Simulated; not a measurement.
One cell, run at 4 values of the plane-wave cutoff (density cutoff scaled with it).
MnNi (Pm-3m, 2 atoms in the cell); the program, DFT, PBE, all-electron LAPW, scalar-relativistic; 14×14×14 k-mesh, Fermi–Dirac smearing of 0.08 eV, collinear spins.
ΔE is the free energy less its value at the largest setting, 500 eV.
Dashed lines or grey bands mark the tolerance: 1 meV/atom and 0.03 μB per cell.
Values: 180 eV, 220 eV, 400 eV and 500 eV.

Question: How do the results converge (to 1 meV/atom and 0.03 μB per cell)?

Answer: The free energy is within 1 meV/atom of the largest setting's value from 400 eV on. It is off by +7.7 meV/atom at 180 eV and +1.7 meV/atom at 220 eV. The absolute moment ∫|m| is within 0.03 μB per cell of the largest setting's value at every setting shown, 180 eV included. The largest deviation is 0.0005 μB per cell. The smaller bases give higher energies, which fall towards the limit as the basis grows.

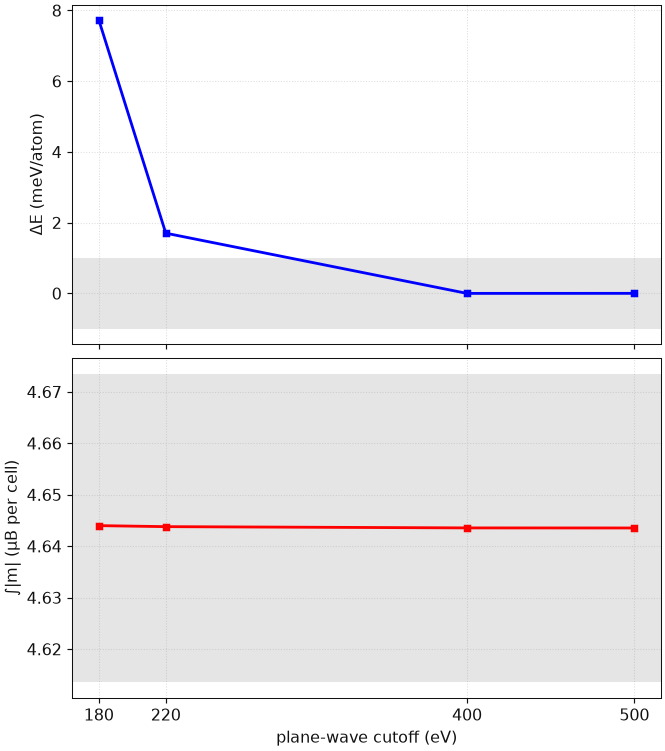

Cost: 4 timed runs behind this (inputs of 2 atoms) took 61 s to 2.1 min of wall time each, on one thread (processor not recorded). The program was a development build.
